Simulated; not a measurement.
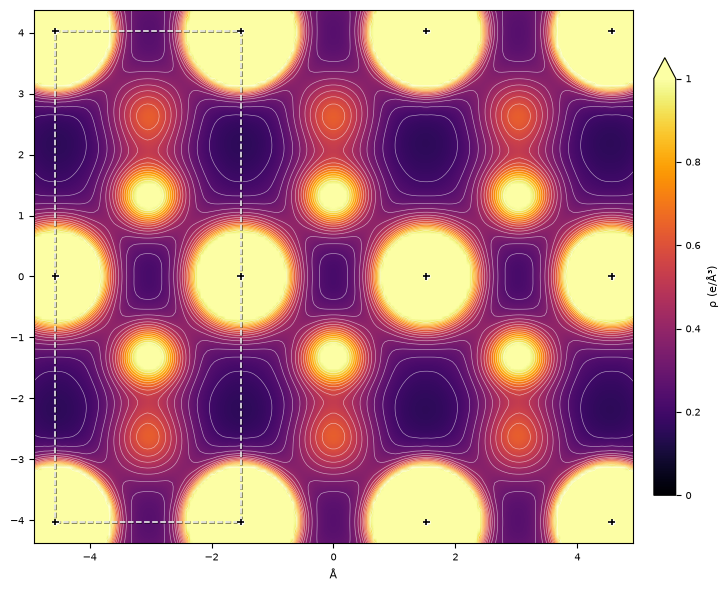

The valence charge density (pseudo) on a plane through atoms (crosses mark nuclei in the plane).

Theory: DFT PBE, scalar-relativistic, plane waves, PAW.

Candidates:
A. TaN, a = 3.04 Å, b = 3.04 Å, c = 8.05 Å, α = 90.00°, β = 90.00°, γ = 120.00°. Space group R-3m.
B. BN, a = 2.56 Å, b = 2.56 Å, c = 12.56 Å, α = 90.00°, β = 90.00°, γ = 60.00°. Space group F-43m; a cell that goes back to a database of computed crystals (as listed there, or changed since), not necessarily the ambient phase.

> Which system is this?

Candidate A: TaN on the (010) plane of the conventional cell, which holds Ta and N. Ta–Ta (3.04 Å): ρ at the midpoint is about 0.25 e/Å³.

Timing: of two timed runs behind this (PBE single point), the shorter took 2.8 s of wall time and the longer 17 s, on 1 to 2 threads of AMD EPYC 7R43 (Zen 3) or AMD EPYC 9R45 (Zen 5). Shared hosts; development build.
